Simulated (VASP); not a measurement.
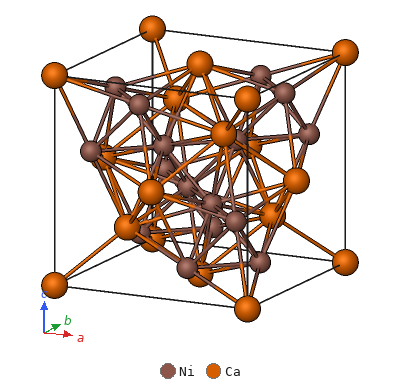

CaNi2, space group Fd-3m:1 (No. 227), a = 7.084 Å, b = 7.084 Å, c = 7.084 Å, α = 90.00°, β = 90.00°, γ = 90.00°

| site | Wyckoff | x | y | z |
| --- | --- | --- | --- | --- |
| Ni | 16d | 0.3750 | 0.8750 | 0.1250 |
| Ca | 8a | 0.2500 | 0.2500 | 0.2500 |

Origin: the geometry relaxed with VASP, VASP Kohn-Sham DFT of a periodic cell, revTPSS, VASP PAW PBE potentials, recommended.

### Compute the Voronoi cell of each site (no radii): faces and volume.

```csv
site,faces above 1 % of the sphere,volume (Å³),solid angle by neighbour (%)
Ni,12,13.76,Ni 62 Ca 38
Ca,16,16.92,Ni 76 Ca 24
```

Weighted by multiplicity the volumes add up to the cell volume, 355.5 Å³.

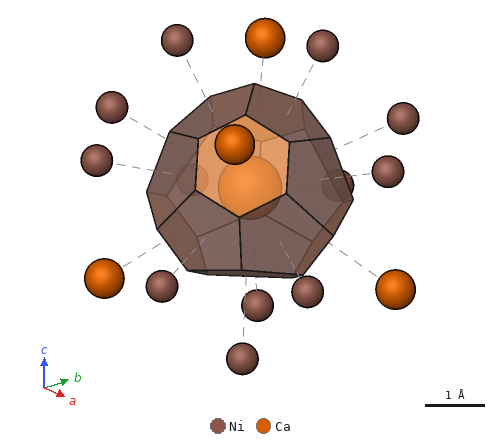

The computed Voronoi cell of Ca, with the neighbours that bound it.

Run time: the revTPSS cell relaxation behind this (6 atoms in its input) took 22 min of wall time on one MPI rank of Intel Xeon 6975P-C (Granite Rapids). Launch command: `mpirun -np 1 vasp_std > vasp.out`. The host was shared with other jobs.
